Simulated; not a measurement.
## Electronic structure of SiMo3 in real space

```
CELL_PARAMETERS angstrom
4.92240 0.00000 0.00000
0.00000 4.92240 0.00000
0.00000 0.00000 4.92240
ATOMIC_POSITIONS crystal
Mo 0.00000 0.50000 0.25000
Mo 0.00000 0.50000 0.75000
Mo 0.50000 0.25000 0.00000
Mo 0.75000 0.00000 0.50000
Mo 0.50000 0.75000 0.00000
Mo 0.25000 0.00000 0.50000
Si 0.50000 0.50000 0.50000
Si 0.00000 0.00000 0.00000
```

Space group Pm-3n.

Theory: Kohn-Sham DFT of a periodic cell, revPBE, built-in PAW.

Core electrons are frozen (PAW), and the valence fields are smoothed inside the atomic spheres.

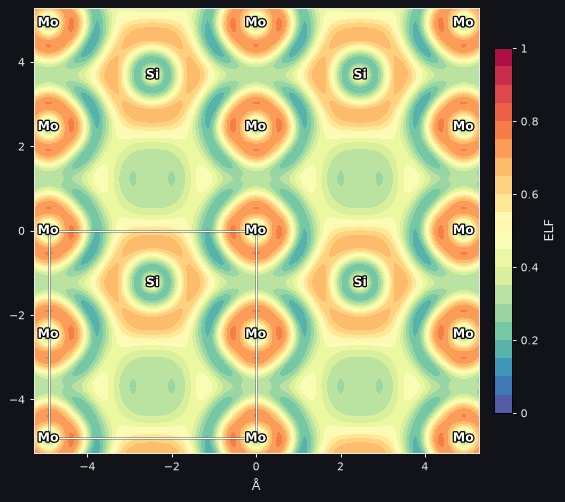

Figure 1. Electron localisation function on the (100) plane of the conventional cell.

What does the map show?

The section cuts through Mo and Si sites. Mo–Mo (2.46 Å): the ELF is about 0.30 at the midpoint. Si–Mo (2.75 Å): the ELF peaks at about 0.65 in the valence shell of Si, 0.9 Å from its nucleus, and is about 0.30 at the midpoint. The features right at Mo lie inside the PAW spheres, where the map follows smoothed inner orbitals and isn't to be read closely.

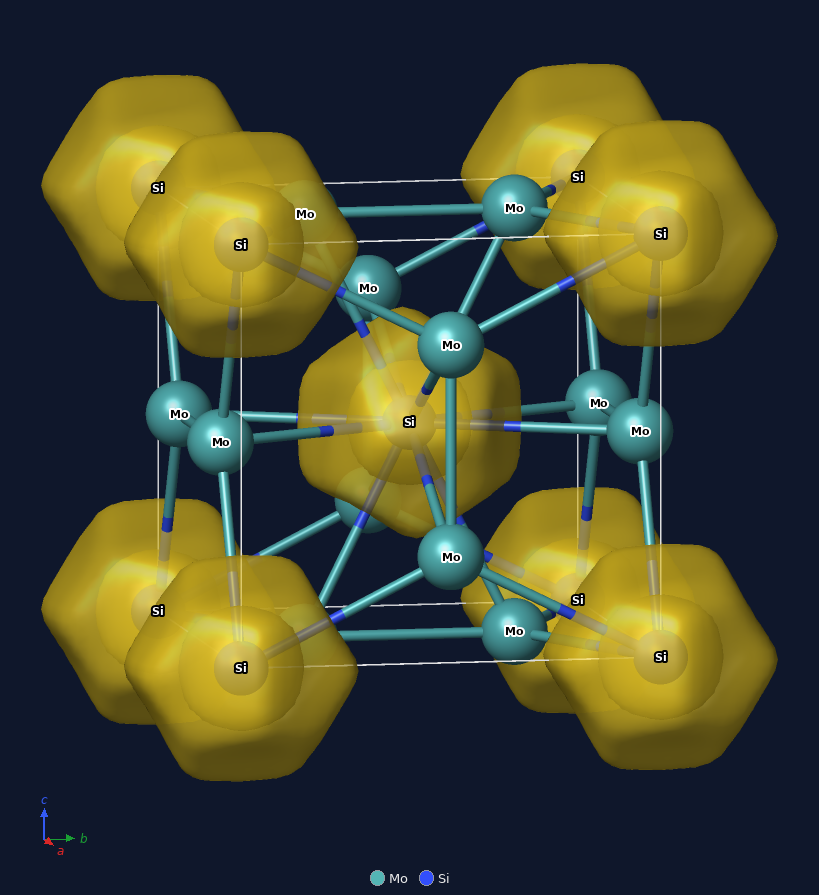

Figure 2. Isosurface of the ELF at 0.55 (yellow), seen slightly off an axis. Core shells and regions of very low density are left out. Sticks mark near contacts.

Describe the localisation domains.

The surface consists of two regions wrapped around Si (the valence shell of each), counted in one cell of 8 atoms. Any copies at cell faces, edges or corners count once.

Does the calculation give a band gap?

It has no gap at the Fermi level at this level of theory.

Time and hardware: the revPBE cell relaxation behind this (8 atoms in its input) took 13 s (wall time) on 4 threads of Arm Neoverse V2, with a peak memory of 0.52 GiB. Launch command: `dft run input.yaml --threads 4 --pin off --max-ram 11264MiB --backend cpu --events-out ev --progress --plain --runs-dir out`. The host was shared, so the time is rough. The program was a development build.
